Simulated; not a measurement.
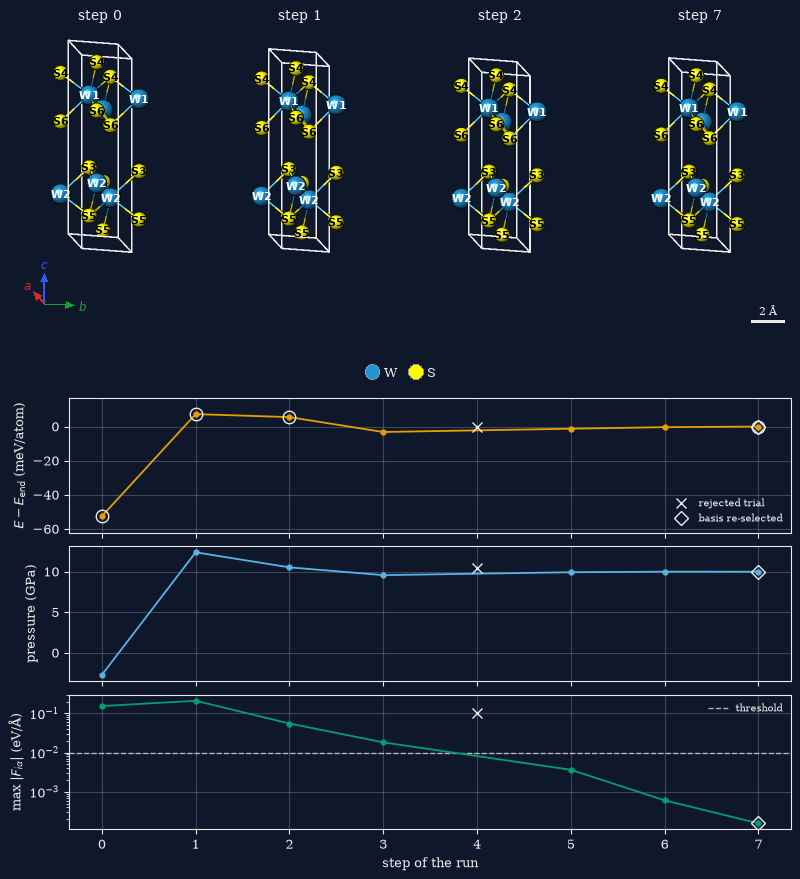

Frames of a relaxation of crystalline WS$_{2}$ (set up in P6_3/mmc), marked on the history of the run. The picture is a ball-and-stick view of the cell of the calculation, seen from a free direction.

The run lets cell and atoms move.

Method: Kohn-Sham DFT of a periodic cell, PBEsol, built-in PAW.

The input:
```yaml
crystal:
  lattice:
    - [3.18, 0.0, 0.0]
    - [-1.59, 2.753960784, 0.0]
    - [0.0, 0.0, 12.5]
  atoms:
    - { symbol: W, position: [0.6666666667, 0.3333333333, 0.75] }
    - { symbol: W, position: [0.3333333333, 0.6666666667, 0.25] }
    - { symbol: S, position: [0.6666666667, 0.3333333333, 0.375] }
    - { symbol: S, position: [0.3333333333, 0.6666666667, 0.875] }
    - { symbol: S, position: [0.6666666667, 0.3333333333, 0.125] }
    - { symbol: S, position: [0.3333333333, 0.6666666667, 0.625] }
hamiltonian:
  xc: pbesol
  pseudopotentials: { kind: paw }
kpoints:
  mp_grid: { grid: [10, 10, 3] }
scf:
  occupations: { method: fermi_dirac, width: 0.05 }
output:
  forces: true
  stress: true
  eigenvalues: true
relax:
  f_tol: 0.01
  max_steps: 40
  cell: { stress_tol: 0.05, p_target: 10.0 }
```

Command:
```bash
dft run input.yaml --threads 2 --pin off --max-ram 5632MiB --backend cpu --events-out ev --progress --plain --runs-dir out
```

Q: What happens along the run?

A: Over 5 accepted moves (7 points after the start) the energy rises by 52.5 meV per atom. With the target pressure of 10 GPa, the enthalpy E + pV changes by −115 meV per atom. The largest force component goes from 0.15 to 0.00016 eV/Å. The pressure goes from −2.71 to 9.99 GPa. The line search rejected the trial step at point 4 of the run, counted from 0. The SCF was repeated once at an unchanged geometry on a basis and grid sized afresh for the cell, which shifted the energy by 0.4 meV per atom at most. The largest moves relative to the cell, 0.15 Å, are those of S3, S4, S5 and S6. S4 goes along +c. W stays in place. The volume changes by −14.7 %, with a = b 3.180 → 3.076 Å (−3.3 %), c 12.500 → 11.396 Å (−8.8 %). Among the contacts that change: W1–W1 3.180 → 3.076 Å, W1–S4 2.411 → 2.375 Å. Bond angles that change, for instance: S4–W1–S6 80.8° → 83.2°. The space group stays P6_3/mmc (No. 194). Energy changes below include the shifts from bases selected anew. From step 0 to 1: S atoms move most (0.10 Å), volume −13.1 %, energy +59.8 meV per atom. From step 1 to 2: S atoms move most (0.06 Å), volume −2.4 %, energy −1.8 meV per atom. From step 2 to 7: volume +0.6 %, energy −5.5 meV per atom.

```csv
step,"E − E(0), meV/atom","largest force component, eV/Å","pressure, GPa","volume, Å³/atom",note
0,0.00,0.1536,-2.71,18.245,
1,59.82,0.2099,12.38,15.847,
2,58.04,0.0552,10.53,15.474,
3,49.34,0.0182,9.57,15.610,
4,52.08,0.1042,10.49,15.567,rejected
5,51.26,0.0036,9.92,15.578,
6,52.17,0.0006,9.99,15.563,
7,52.52,0.0002,9.99,15.563,"same geometry, new basis"
```

Limits of the set-up: without a dispersion correction the spacing of layers or molecules that only dispersion holds together is unreliable.

Timing: the PBEsol cell relaxation behind this (6 atoms in its input) needed 42 s on 2 threads of AMD EPYC (Zen 3), with a peak memory of 0.46 GiB. The host was shared with other jobs. The program was a development build.
